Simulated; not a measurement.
Take the following structure.

```
In Sb
1.0
     4.71820    0.00000    0.00000
     0.00000    4.71820    0.00000
     0.00000    0.00000    6.47820
In Sb
2 2
Direct
  0.00000 0.00000 0.00000
  0.50000 0.50000 0.50000
  0.50000 0.00000 0.25000
  0.00000 0.50000 0.75000
```

Give a crystallographic description of this input.

Answer. Its composition is InSb. It is body-centred tetragonal, space group I-4m2 (No. 119). The cell has 4 atoms, namely 2 In, 2 Sb. Each In atom has four Sb in a tetrahedral arrangement at 2.86 Å around it. Around each Sb lie four In in a tetrahedral arrangement at 2.86 Å. The bonds build a three-dimensional framework.

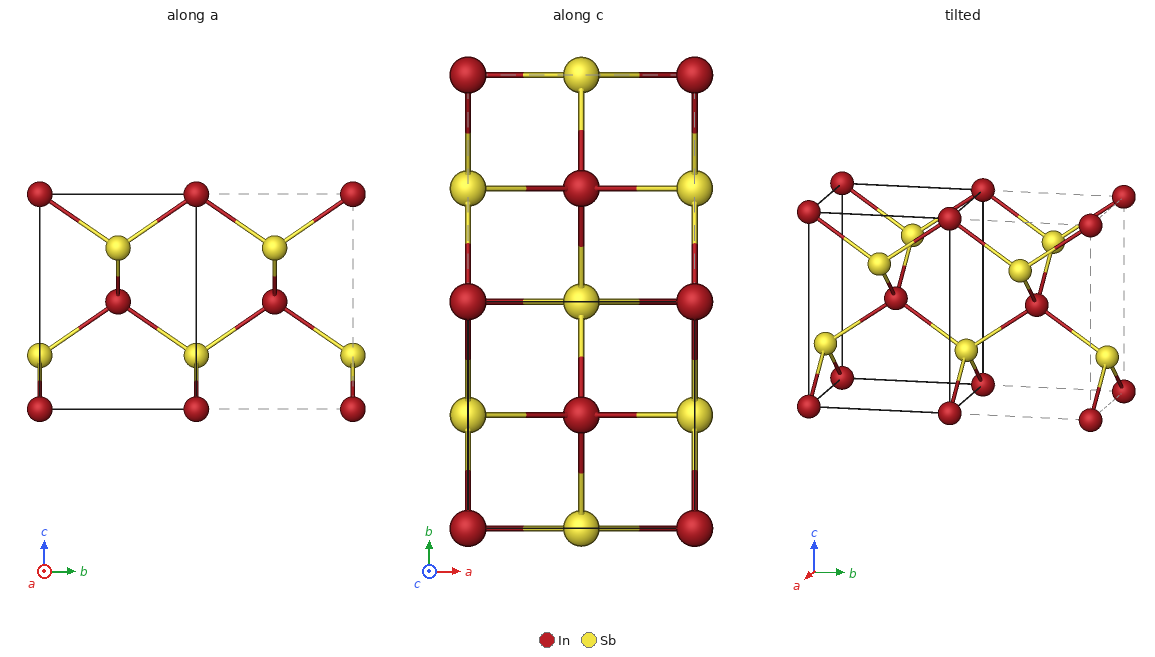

The image is a ball-and-stick drawing of a crystal, viewed along the a axis, along the c axis and slightly off an axis. The structure is repeated 1×2×1 times; solid lines mark one conventional unit cell. Colours: indium red, antimony yellow.

Origin of the cell: a structure as deposited in the Crystallography Open Database. The cell was then strained or its atoms displaced on purpose. An electronic-structure calculation with the program was run on it.

Run time: the run behind this (2 atoms in its input) needed 20 s of wall time on one thread of Arm Neoverse V2, with a peak memory of 0.48 GiB. Launch command: `dft run input.yaml --threads 1 --pin off --max-ram 3072MiB --backend cpu --events-out ev --progress --plain --runs-dir out`. The host was shared with other jobs. The program was a development build.
